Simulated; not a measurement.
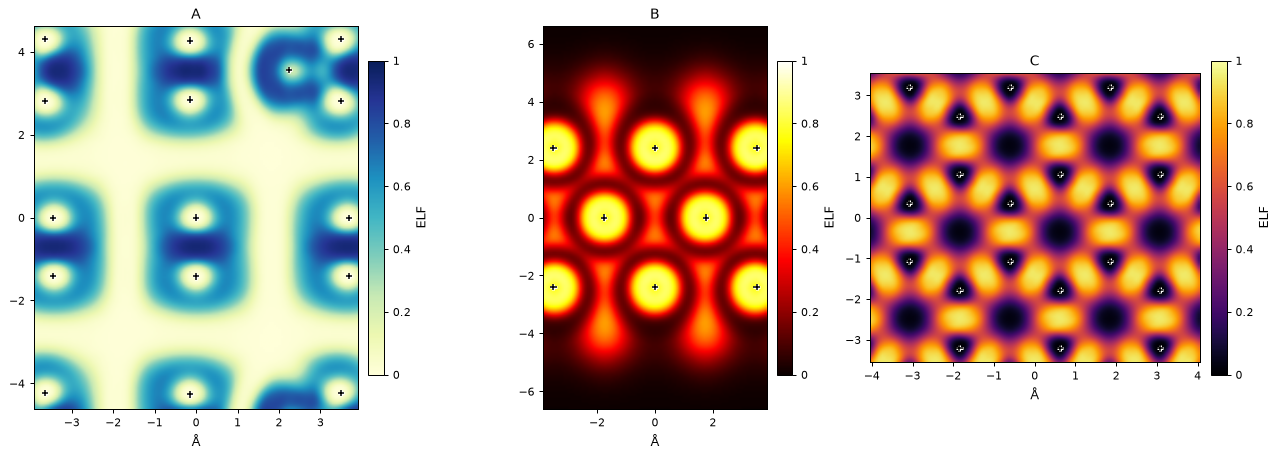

The electron localisation function of 3 systems, each on a plane through atoms (crosses mark nuclei in the plane).

Computed with DFT PBE+D3(BJ), scalar-relativistic, plane waves, PAW.

System 1: C, the (001) plane of the conventional cell. Space group P6/mmm; a cell that goes back to a database of computed crystals (as listed there, or changed since), not necessarily the ambient phase.

System 2: Hf (slab), the (11̄0) plane of the calculation cell, a cut from vacuum to vacuum. 

```cif
data_structure
_symmetry_space_group_name_H-M 'P 1'
_symmetry_Int_Tables_number 1
_cell_length_a 6.0703
_cell_length_b 6.0703
_cell_length_c 20.9564
_cell_angle_alpha 90.000
_cell_angle_beta 90.000
_cell_angle_gamma 109.471
_cell_volume 728.06
loop_
_atom_site_label
_atom_site_type_symbol
_atom_site_fract_x
_atom_site_fract_y
_atom_site_fract_z
_atom_site_occupancy
Hf1 Hf 0.25000 0.25000 0.38174 1
Hf2 Hf 0.25000 0.75000 0.38174 1
Hf3 Hf 0.75000 0.25000 0.38174 1
Hf4 Hf 0.75000 0.75000 0.38174 1
Hf5 Hf 0.50000 0.50000 0.49664 1
Hf6 Hf 0.50000 0.00000 0.49664 1
Hf7 Hf 0.00000 0.50000 0.49664 1
Hf8 Hf 0.00000 0.00000 0.49664 1
Hf9 Hf 0.75000 0.75000 0.61153 1
Hf10 Hf 0.75000 0.25000 0.61153 1
Hf11 Hf 0.25000 0.75000 0.61153 1
Hf12 Hf 0.25000 0.25000 0.61153 1
```

System 3: C₃₂O (cell with a defect), the (011) plane of the calculation cell. 

```xyz
33
Lattice="0.0000 0.0000 7.1349 1.2324 6.4036 3.5674 -6.1618 2.1345 3.5674" Properties=species:S:1:pos:R:3 pbc="T T T"
C    -3.7137    3.5816   10.6677
C    -3.7160    3.6018    7.2076
C    -4.9487    5.7232    7.0394
C    -4.9563    5.6746   10.7653
C    -0.0124    1.4365    7.1282
C    -0.0112    1.4582    3.5908
C    -1.2508    3.5847    3.5295
C    -1.2595    3.5797    7.2140
C    -2.4726    5.7215   10.7256
C    -2.4920    5.7314    7.1282
C    -3.7149    7.8542    6.9492
C    -3.6821    7.8731   10.5893
C    -0.0155    5.7166   10.6068
C    -0.0612    5.7343    7.1979
C    -2.4849    1.4533    3.5328
C    -2.4686    1.4412    7.2076
C    -2.4810    2.8744    3.5295
C    -2.4723    2.8795    7.2142
C    -3.7193    5.0228    7.1283
C    -3.7205    5.0009   10.7254
C    -4.9448    2.8706   10.6067
C    -4.9374    2.9191    7.1983
C    -0.0180    2.8776    3.5329
C    -0.0157    2.8573    7.2073
C    -1.2469    5.0059   10.6677
C    -1.2632    5.0180    7.2073
C    -2.4839    7.1462    7.0393
C    -2.4382    7.1284   10.7657
C    -4.9463    7.1432    6.9493
C    -4.9792    7.1242   10.5889
C    -1.2591    0.7377    3.5906
C    -1.2397    0.7279    7.1283
O    -4.3303    7.4987    9.3409
```

Match each panel to its system.

Panel A is system 3, C₃₂O: the plane holds C and O. C–C (1.42 Å): the ELF peaks at about 0.95 between the atoms. Panel B is system 2, Hf: the plane holds Hf. Hf–Hf (2.98 Å): the ELF is about 0.20 at the midpoint (no localised pair shows between them). Panel C is system 1, C: the plane holds C. C–C (1.42 Å): the ELF peaks at about 0.95 between the atoms.

Wall time of the runs: PBE+D3(BJ) cell relaxation (2 atoms), 27 s; PBE+D3(BJ) relaxation (2 runs, 12 to 33 atoms), 88 s to 3.6 min each. They ran on 4 threads of various AMD EPYC and Arm Neoverse processors. Launch command of the longest: `dft run input.yaml --threads 4 --pin off --max-ram 8192MiB --backend cpu --events-out ev --progress --plain --runs-dir out`. The times give a sense of scale, and aren't a controlled comparison. The hosts were shared with other jobs. The program was a development build.
